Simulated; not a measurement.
System: Ti, space group Fm-3m (No. 225).

Starting cell:
```yaml
crystal:
  lattice:
    - [0.00000, -2.03000, -2.03000]
    - [-2.03000, 0.00000, -2.03000]
    - [2.03000, 2.03000, -4.06000]
  atoms:
    - { symbol: Ti, position: [0.50000, 0.50000, 0.50000] }
    - { symbol: Ti, position: [0.00000, 0.00000, 0.00000] }
```

Displacement pattern for amplitude 1 (x, y, z for each atom, in the order of the cell):
```tsv
atom	x	y	z
Ti1	-0.58	-0.58	0.58
Ti2	0.58	0.58	-0.58
```

Computed with an electronic-structure code: a normal mode of the cell frozen into a crystal at growing amplitude, by plane-wave density functional theory with PAW datasets, free energies less that of the undisturbed cell, pressure positive in compression; scalar-relativistic. Level: PBEsol, no spin polarisation.

- wave cutoff: 420 eV
- k mesh: 18×18×20
- occupations: Gaussian
- smearing width: 0.15 eV
- k shift: (0, 0, 0) (mesh steps)
- start: as given

The points at mode amplitude −0.09, −0.03, 0.06 and 0.12 follow from computed ones by symmetry.

Predict the energy change, force along the mode and pressure against mode amplitude. The mode amplitude takes the values −0.120, −0.090, −0.060, −0.030, 0.000, 0.015, 0.030, 0.045, 0.060, 0.075, 0.090, 0.105, 0.120 Å.

The energy rises on both sides of the starting structure, which is therefore the lowest of these points. The energy change is 114.2 meV/cell at mode amplitude −0.120 Å and 114.2 meV/cell at 0.120 Å; the lowest computed point is at mode amplitude 0.000 Å (0.0 meV/cell), and no other minimum shows. The force along the mode falls from 2.24 eV/Å at mode amplitude −0.120 Å to −2.24 eV/Å at 0.120 Å, and changes sign near 0.000 Å. The pressure goes from 2.462 GPa at mode amplitude −0.120 Å to 2.462 GPa at 0.120 Å, not monotonically, with a low of −0.282 GPa at 0.000 Å, and changes sign near −0.036 Å and 0.038 Å.

```
mode amplitude, largest move (Å)  energy change (meV/cell)  force along the mode (eV/Å)  pressure (GPa)
                          -0.120                     114.2                         2.24           2.462
                          -0.090                      58.5                         1.49           1.265
                          -0.060                      23.4                         0.87           0.406
                          -0.030                       5.2                         0.37          -0.112
                           0.000                       0.0                         0.00          -0.282
                           0.015                       1.3                        -0.17          -0.240
                           0.030                       5.2                        -0.37          -0.112
                           0.045                      12.5                        -0.60           0.103
                           0.060                      23.4                        -0.87           0.406
                           0.075                      38.6                        -1.16           0.793
                           0.090                      58.5                        -1.49           1.265
                           0.105                      83.6                        -1.85           1.821
                           0.120                     114.2                        -2.24           2.462
```

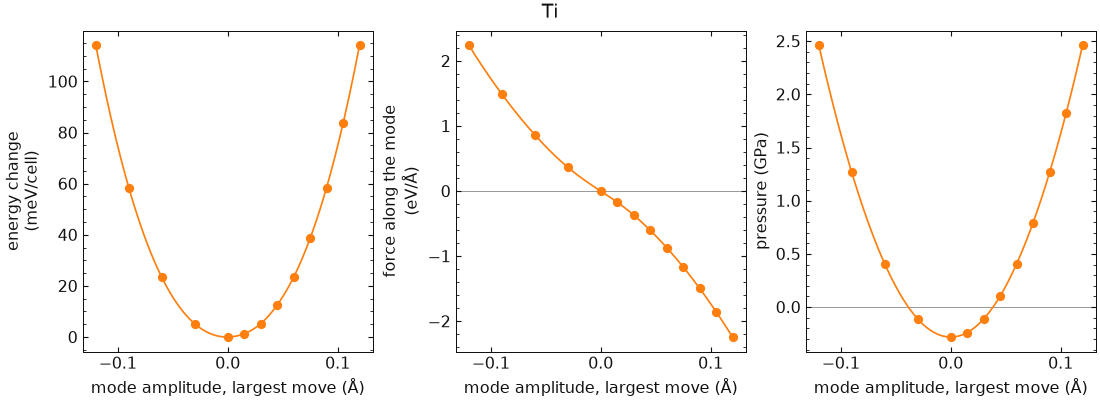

Note: reference crystal is not relaxed.

Cost: 9 of the runs behind this (PBEsol single point; inputs of 2 atoms) needed 9 to 11 s of wall time each (median 9.6 s), on 2 threads of AMD EPYC 9R45 (Zen 5). Launch command: `dft run input.yaml --threads 2 --pin off --max-ram 5120MiB --backend cpu --events-out ev --progress --plain --runs-dir out`. The hosts were shared with other jobs. The program was a development build.
